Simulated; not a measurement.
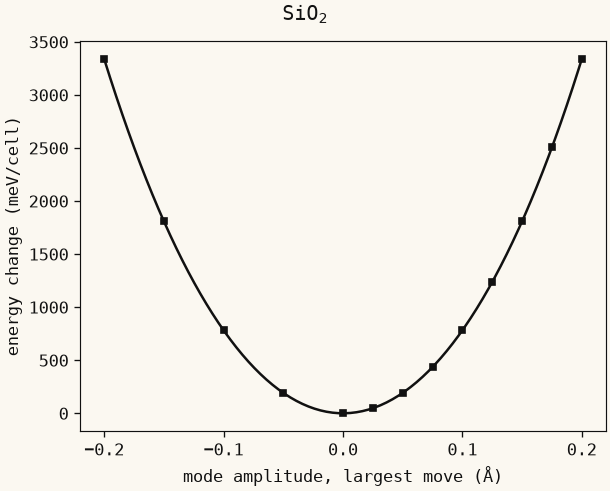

The figure shows the energy change against mode amplitude for SiO₂, space group P4_2/mnm (No. 136).

The given structure:
```yaml
crystal:
  lattice:
    - [4.23612, 0.00000, 0.00000]
    - [0.00000, 4.23612, 0.00000]
    - [0.00000, 0.00000, 2.69048]
  atoms:
    - { symbol: Si, position: [0.50000, 0.50000, 0.50000] }
    - { symbol: Si, position: [0.00000, 0.00000, 0.00000] }
    - { symbol: O, position: [0.69302, 0.69302, 0.00000] }
    - { symbol: O, position: [0.19302, 0.80698, 0.50000] }
    - { symbol: O, position: [0.30698, 0.30698, 0.00000] }
    - { symbol: O, position: [0.80698, 0.19302, 0.50000] }
```

Displacement pattern for amplitude 1 (x, y, z for each atom, in the order of the cell):
```tsv
atom	x	y	z
Si1	0.00	0.00	1.00
Si2	0.00	0.00	1.00
O3	0.00	0.00	-0.88
O4	0.00	0.00	-0.88
O5	0.00	0.00	-0.88
O6	0.00	0.00	-0.88
```

Computed with an electronic-structure code: a normal mode of the cell frozen into a crystal at growing amplitude, by plane-wave density functional theory with PAW datasets, free energies less that of the undisturbed cell, pressure positive in compression; scalar-relativistic. Level: PBE, no spin polarisation.

```csv
setting,value
wave cutoff,420 eV
k mesh,6×6×8
occupations,Gaussian
smearing width,0.05 eV
k shift,"(0, 0, 0) (mesh steps)"
start,relaxed
```

The points at mode amplitude −0.15, −0.05, 0.1 and 0.2 follow from computed ones by symmetry.

From this curve and the settings, what does the calculation give for the force along the mode, pressure and gap on the k mesh at the same points?

The force along the mode falls from 36.1 eV/Å at mode amplitude −0.200 Å to −36.1 eV/Å at 0.200 Å, and changes sign near 0.000 Å. The pressure goes from 37.2 GPa at mode amplitude −0.200 Å to 37.2 GPa at 0.200 Å, not monotonically, with a low of 0.0 GPa at 0.000 Å. The gap on the k mesh stays open and runs from 4.538 eV at mode amplitude −0.200 Å to 4.538 eV at 0.200 Å, with its largest value, 5.040 eV, at 0.000 Å.

```json
{"mode amplitude, largest move (Å)": "-0.200", "force along the mode (eV/Å)": "36.1", "pressure (GPa)": "37.2", "gap on the k mesh (eV)": "4.538"}
{"mode amplitude, largest move (Å)": "-0.150", "force along the mode (eV/Å)": "25.3", "pressure (GPa)": "20.6", "gap on the k mesh (eV)": "4.686"}
{"mode amplitude, largest move (Å)": "-0.100", "force along the mode (eV/Å)": "16.0", "pressure (GPa)": "9.0", "gap on the k mesh (eV)": "4.853"}
{"mode amplitude, largest move (Å)": "-0.050", "force along the mode (eV/Å)": "7.7", "pressure (GPa)": "2.2", "gap on the k mesh (eV)": "4.988"}
{"mode amplitude, largest move (Å)": "0.000", "force along the mode (eV/Å)": "0.0", "pressure (GPa)": "0.0", "gap on the k mesh (eV)": "5.040"}
{"mode amplitude, largest move (Å)": "0.025", "force along the mode (eV/Å)": "-3.8", "pressure (GPa)": "0.6", "gap on the k mesh (eV)": "5.027"}
{"mode amplitude, largest move (Å)": "0.050", "force along the mode (eV/Å)": "-7.7", "pressure (GPa)": "2.2", "gap on the k mesh (eV)": "4.988"}
{"mode amplitude, largest move (Å)": "0.075", "force along the mode (eV/Å)": "-11.8", "pressure (GPa)": "5.0", "gap on the k mesh (eV)": "4.928"}
{"mode amplitude, largest move (Å)": "0.100", "force along the mode (eV/Å)": "-16.0", "pressure (GPa)": "9.0", "gap on the k mesh (eV)": "4.853"}
{"mode amplitude, largest move (Å)": "0.125", "force along the mode (eV/Å)": "-20.5", "pressure (GPa)": "14.2", "gap on the k mesh (eV)": "4.770"}
{"mode amplitude, largest move (Å)": "0.150", "force along the mode (eV/Å)": "-25.3", "pressure (GPa)": "20.6", "gap on the k mesh (eV)": "4.686"}
{"mode amplitude, largest move (Å)": "0.175", "force along the mode (eV/Å)": "-30.5", "pressure (GPa)": "28.2", "gap on the k mesh (eV)": "4.607"}
{"mode amplitude, largest move (Å)": "0.200", "force along the mode (eV/Å)": "-36.1", "pressure (GPa)": "37.2", "gap on the k mesh (eV)": "4.538"}
```

Time and hardware: 9 of the runs behind this (PBE single point; inputs of 6 atoms) needed 0.76 to 10 s of wall time each (median 0.78 s), on 1 to 2 threads of AMD EPYC 7571 or AMD EPYC 9R45 (Zen 5). Launch command of the longest: `dft run input.yaml --threads 1 --pin off --max-ram 2560MiB --backend cpu --events-out ev --progress --plain --runs-dir out`. The hosts were shared, so the times are rough. The program was a development build.
